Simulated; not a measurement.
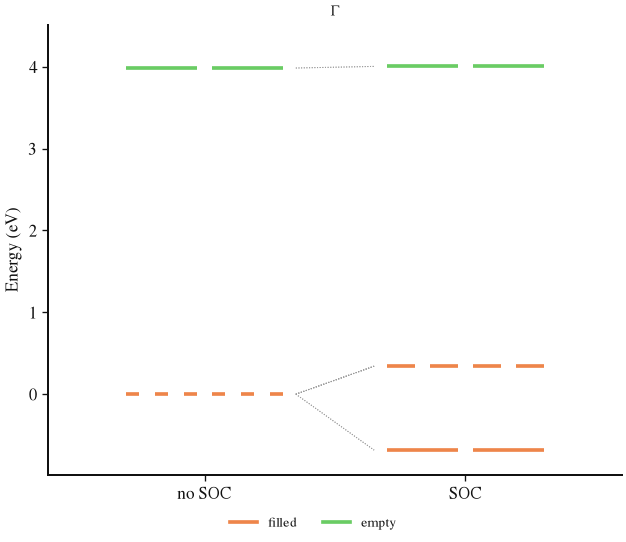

Levels at Γ, each bar one state with spin counted. Zero is the valence top without spin-orbit coupling, and the two sets are aligned on the mean of the six top valence states at Γ.

System: rocksalt KI, space group Fm-3m, 2 atoms in the primitive cell; cubic a = 7.049 Å. Run without spin-orbit coupling: PBE, built-in PAW set, 8×8×8 k mesh, 420 eV cutoff, Fermi-Dirac smearing of 0.01 eV. Run with it: PBE, built-in PAW set, 8×8×8 k mesh, 420 eV cutoff, Fermi-Dirac smearing of 0.01 eV. Neither carries moments.

Q: How does spin-orbit coupling split the valence top at Γ?

A: The threefold valence top at Γ (six states with spin) splits into a fourfold level on top and a twofold one 1.02 eV below it, the split-off level.

Q: What happens to the direct gaps?

A: The vertical gap goes from 3.98 to 3.66 eV at Γ. A third of the splitting is 0.34 eV, which accounts for the change at Γ: the fourfold level rises by about that much.

Q: And the smallest gap over all k points computed?

A: It narrows from 3.98 eV (valence top at Γ, conduction bottom at Γ) to 3.66 eV.

LDA, GGA and most meta-GGA functionals understate gaps.

Cost: of two timed runs behind this (inputs of 2 atoms), the shorter took 8.6 s of wall time and the longer 31 s, on one thread of Arm Neoverse V2 (where recorded). Launch command of the longer: `dft run input.yaml --threads 1 --pin off --max-ram 2048MiB --backend cpu --events-out ev --progress --plain --runs-dir out`. Some hosts were shared with other jobs. The program was a development build.
